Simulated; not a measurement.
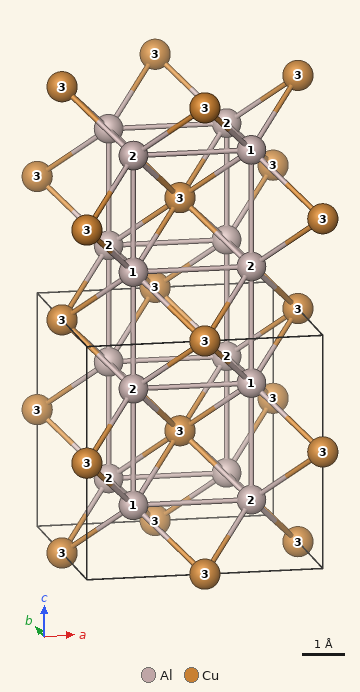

The starting point is a symmetric starting cell of Al2Cu. The picture is a ball-and-stick view of the conventional cell (4 times the calculation's cell), repeated 1 × 1 × 2 with one cell outlined, seen slightly off an axis. Lengths and directions refer to the drawn axes.

These are results of DFT PBE, scalar-relativistic, plane waves, PAW, not measurements. Settings: plane-wave cutoff 420 eV; k-point mesh 14 × 14 × 14; occupations gaussian; smearing width 0.1 eV; no spin polarisation.

Now this is done to it. The cell is strained by +2.5 % along c and −3.5 % across it (volume −4.5 %), the atoms keeping their fractional coordinates. No relaxation follows. The starting cell wasn't computed here and needn't be at equilibrium, so pressure and forces aren't due to the change alone.

> What does the calculation give for the changed structure?

Some distances before and after: Al–Al 2.871 → 2.771 Å, Al–Al 2.851 → 2.923 Å, Al–Cu 2.481 → 2.445 Å. The space group stays I4/mmm (No. 139). The pressure is 8.6 GPa (not all of it need come from the change, since the unchanged cell can be under pressure at this level too). The principal stresses (compression positive) are 5.0 GPa along c and 10.4 GPa across it. All forces vanish by symmetry.

Drawn alike, the variant:

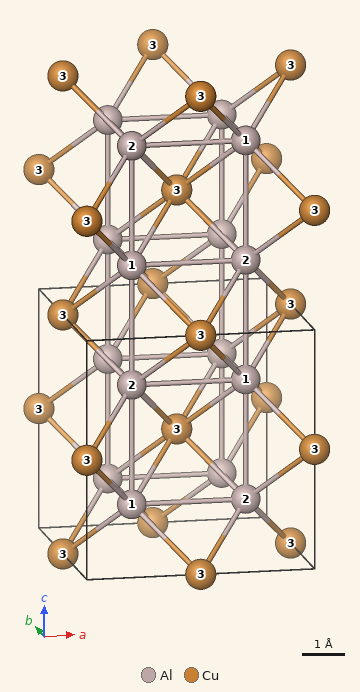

The PBE single point behind this (3 atoms in its input) took 4.8 s (wall time) on one thread (processor not recorded). The program was a development build.
